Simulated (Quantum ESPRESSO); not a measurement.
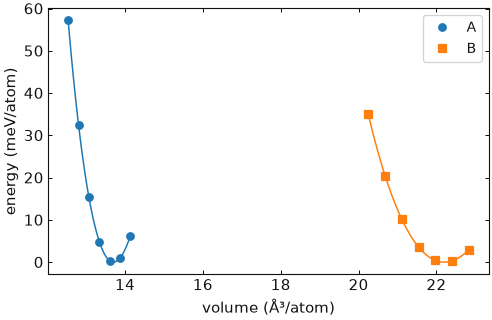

The figure compares two calculations of the energy against volume, each curve from its own zero. The first is for CaPd, space group Pm-3m (No. 221).

The cell holds 2 atoms.

Method: plane-wave DFT, no spin polarisation; energies at scaled volumes of the given cell, shape and fractions fixed, counted from the fit's minimum, third-order Birch-Murnaghan fit (Quantum ESPRESSO 7.5). Level: PBE.

| setting | value |
| --- | --- |
| k mesh | 8×8×8 |
| occupations | Fermi–Dirac |
| smearing width | 0.05 eV |
| potentials | SSSP 1.3 efficiency PBE |
| wave cutoff | 816.3 eV |
| density cutoff | 5987 eV |

In the second, Ca is replaced by Cu on all its sites, which gives CuPd in the same structure. The second calculation uses k mesh 9×9×9.

### Which of A and B is the second calculation, and what did the change do?

A. The equilibrium volume falls from 22.20 to 13.70 Å³/atom (−38 %) and the bulk modulus rises from 55.5 to 154.1 GPa (+178 %).

V0 and the bulk modulus come from third-order Birch–Murnaghan fits.

Run times: of two timed runs behind this (PBE equation of state; inputs of 2 atoms), the shorter took 2.7 min of wall time and the longer 3.5 min, on one thread of Arm Neoverse V1. Launch command: `OMP_NUM_THREADS=1 pw.x -in pw.in > pw.out`. The hosts were shared with other jobs, which can slow a run.
